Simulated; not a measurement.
System: As, space group R-3m (No. 166).

Starting cell:
```xyz
2
Lattice="1.8808 1.0859 3.5141 -1.8808 1.0859 3.5141 0.0000 -2.1718 3.5141" Properties=species:S:1:pos:R:3 pbc="T T T"
As    0.0000    0.0000    2.3825
As    0.0000    0.0000    8.1597
```

Computed with an electronic-structure code: plane-wave DFT, no spin polarisation; energies at scaled volumes of the given cell, shape and fractions fixed, counted from the fit's minimum, third-order Birch-Murnaghan fit. Level: PBE.

k mesh 9×9×9; occupations Fermi–Dirac; smearing width 0.05 eV; potentials JTH PAW; wave cutoff 1350 eV; density cutoff 5400 eV.

What does the calculation give for the energy and pressure against volume? The volume takes the values 20.24, 20.67, 21.10, 21.53, 21.96, 22.39, 22.82 Å³/atom.

A third-order Birch–Murnaghan fit gives V0 = 22.64 Å³/atom, B0 = 68.4 GPa and B′ = 4.1. The energy falls from 65.66 meV/atom at volume 20.24 Å³/atom to 0.32 meV/atom at 22.82 Å³/atom. The pressure falls from 9.66 GPa at volume 20.24 Å³/atom to −0.55 GPa at 22.82 Å³/atom, and changes sign near 22.64 Å³/atom.

| volume (Å³/atom) | energy (meV/atom) | pressure (GPa) |
| --- | --- | --- |
| 20.24 | 65.66 | 9.66 |
| 20.67 | 42.64 | 7.51 |
| 21.10 | 25.12 | 5.56 |
| 21.53 | 12.57 | 3.80 |
| 21.96 | 4.53 | 2.21 |
| 22.39 | 0.58 | 0.76 |
| 22.82 | 0.32 | −0.55 |

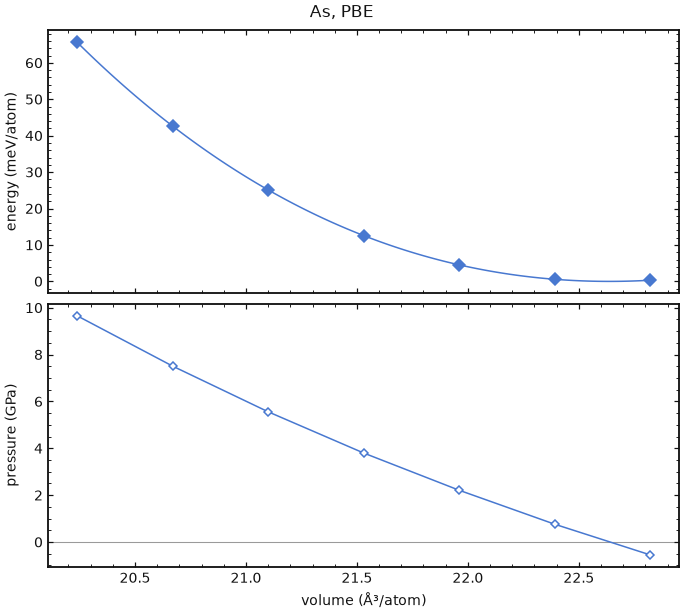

Keep in mind: shape and atomic fractions are frozen while scaling, which makes layered, chain and framework solids too stiff.

Timing: the PBE equation of state behind this (2 atoms in its input) took 34 s (wall time) on 2 threads of Intel Xeon 6975P-C (Granite Rapids). The host was shared with other jobs. The program was a development build.
